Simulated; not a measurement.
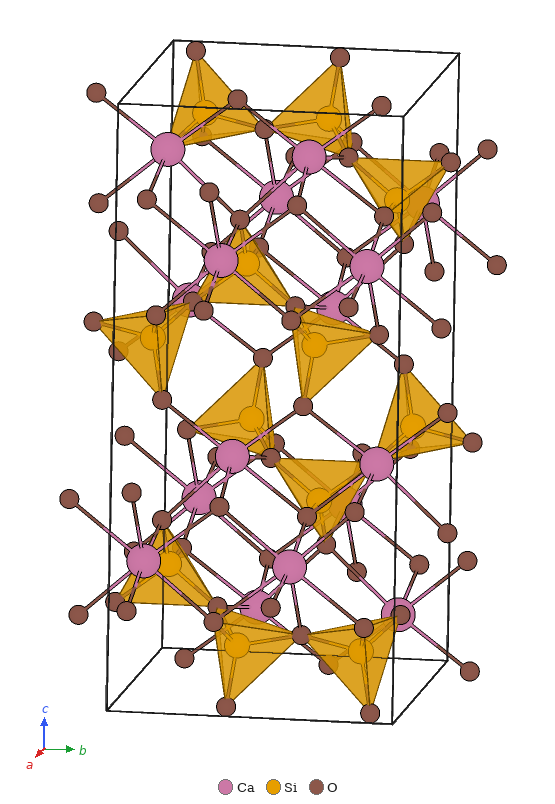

An orthographic polyhedral view of the structure, slightly off an axis. One conventional unit cell is framed, with atoms on its boundary repeated. A few atoms beyond the faces are included.

Cell parameters: a = 7.084 Å, b = 7.325 Å, c = 15.435 Å, α = 90.00°, β = 95.46°, γ = 90.00°.

Bonds are drawn for Ca–O up to 2.96 Å, O–Si up to 2.05 Å (cut-off distances).

The composition is CaSiO3.

> How is Si coordinated?

Four O in a distorted tetrahedral arrangement at about 1.6 to 1.7 Å.

> Is the bonded network molecular, chain-like, layered or three-dimensional?

With all bonds counted the structure is a three-dimensional framework. Leaving out the bonds to Ca, what remains is SiO3 chains along [010].

> Identify the polyhedra and their connectivity.

The polyhedra are SiO4 tetrahedra; they share corners.

The initial geometry was a structure listed in the Materials Project. Earlier steps of the study may have refined or changed the cell and positions. The program was used for an electronic-structure calculation on it.

Cost: the run behind this (60 atoms in its input) needed 8.4 min (wall time) on one thread of Arm Neoverse V1. Launch command: `dft run input.yaml --threads 1 --pin off --max-ram 3072MiB --backend cpu --events-out ev --progress --plain --runs-dir out`. The host was shared, so the time is rough. The program was a development build.
